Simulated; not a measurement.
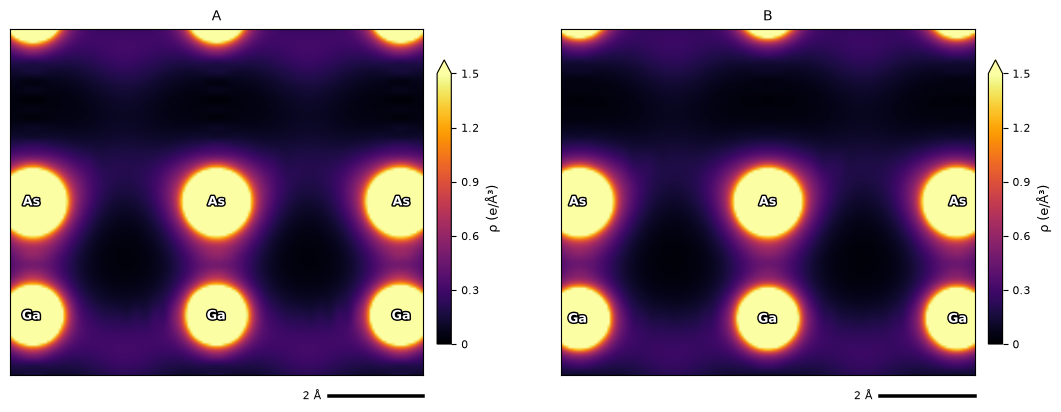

GaAs. The valence electron density of two cells that differ in size, on the (100) plane of each (indices in the axes of the calculation cell), at one length scale and on one colour scale: B has 23.2 Å³ an atom and A 21.4.

Space group P6₃mc; a cell that goes back to a database of computed crystals (as listed there, or changed since), not necessarily the ambient phase.

These are results of an electronic-structure code, Kohn-Sham DFT of a periodic cell, r2SCAN, built-in PAW, not measurements.

In a PAW calculation such maps are meaningful between the atoms, not at the nuclei.

> What does the compression do to the bonding and the properties?

From the larger cell to the smaller, one Ga–As contact goes from 2.48 to 2.41 Å, and the density at its midpoint from 0.47 to 0.55 e/Å³; the pressure goes from −1.4 to 5 GPa; the Kohn–Sham gap goes from 0.81 eV to 1.2 eV.

Two timed runs behind this (r2SCAN single point; inputs of 4 atoms) needed 13 s of wall time each, on one thread of Intel Xeon at 2.3 GHz. The hosts were shared, so the times are rough. The program was a development build.
